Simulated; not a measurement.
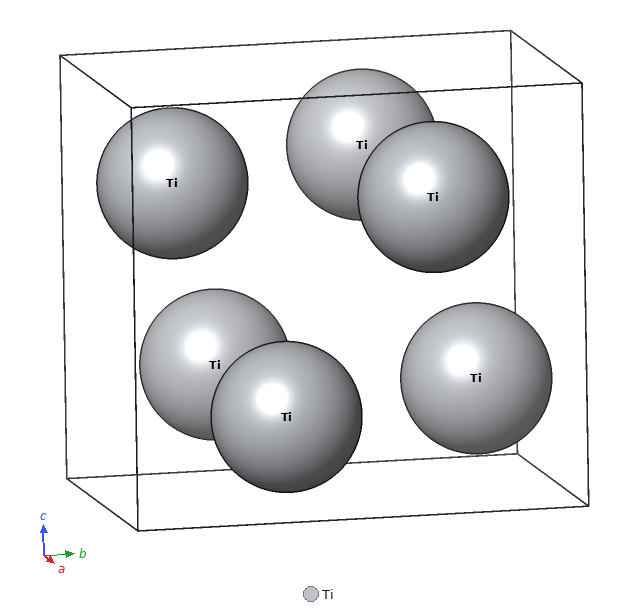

Drawn in the spheres-only manner and seen slightly off an axis. The conventional unit cell is outlined; an atom on or near a face, edge or corner is repeated at each equivalent position.

Cell parameters: a = 2.94 Å, b = 5.09 Å, c = 4.66 Å, α = 90.00°, β = 93.43°, γ = 90.00°.

What is the number of atoms per cell?

Answer. 4 (titanium), counting shared atoms by their share.

Which Bravais lattice does it have?

Answer. Base-centred monoclinic.

Determine the space group.

Answer. C2/c (No. 15), with Ti on 4e.

Its origin is a structure based on an entry of the Crystallography Open Database. Later steps of the study changed the cell or its atoms. The atoms were relaxed in a fixed cell with DFT PBE, scalar-relativistic, plane waves, PAW.

The PBE relaxation behind this (2 atoms in its input) took 50 s on one thread of Intel Xeon 6975P-C (Granite Rapids), with a peak memory of 1.2 GiB. The host was shared, so the time is rough. The program was a development build.
